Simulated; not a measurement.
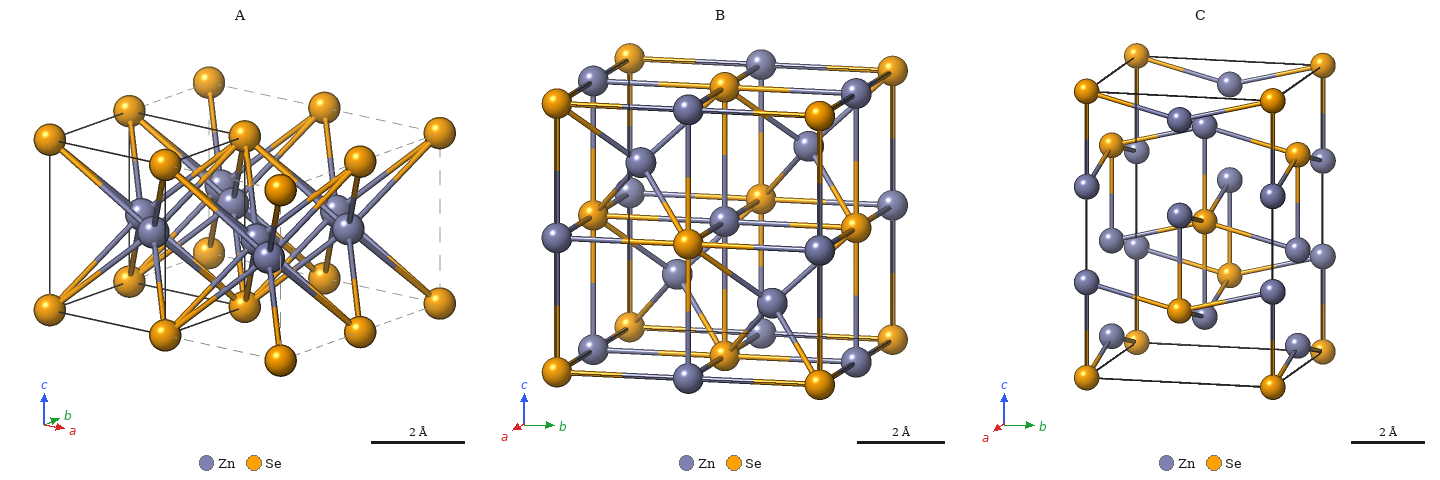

Three structures of Zn$_{2}$Se, each relaxed to rest (conventional cells in solid outline, small ones repeated, each panel with its own scale). Method: DFT PBE, scalar-relativistic, plane waves, PAW, without spin polarisation.

> Name the structure in each panel.

A: AlB₂ type, P6/mmm; B: 12 atoms a cell on a face-centred cubic lattice, F-43m; C: 12 atoms a cell on a body-centred tetragonal lattice, I4_1/amd.

> Which of these is lowest in energy, and how far above it do the others lie?

C, then B (+34 meV/atom) and A (+187 meV/atom), energies at zero smearing.

> Collect the results in a table.

| panel | structure | E − E(lowest) (meV/atom) | volume (Å³/atom) | gap (eV) |
| --- | --- | --- | --- | --- |
| C | I4_1/amd | 0 | 19.0 | metal |
| B | F-43m | 34 | 20.7 | 0.57 |
| A | P6/mmm | 187 | 19.5 | metal |

Some of these may be structure types tried for this composition rather than known phases, and the most stable form need not be among them. Gaps are taken on the k-mesh, the band path or extra points of each run.

Run times: 3 timed runs behind this (PBE cell relaxation; inputs of 3 to 6 atoms) took 12 to 78 s of wall time each, on one thread of Intel Xeon 6975P-C (Granite Rapids), where recorded. Some hosts were shared, so the times are rough. The program was a development build.
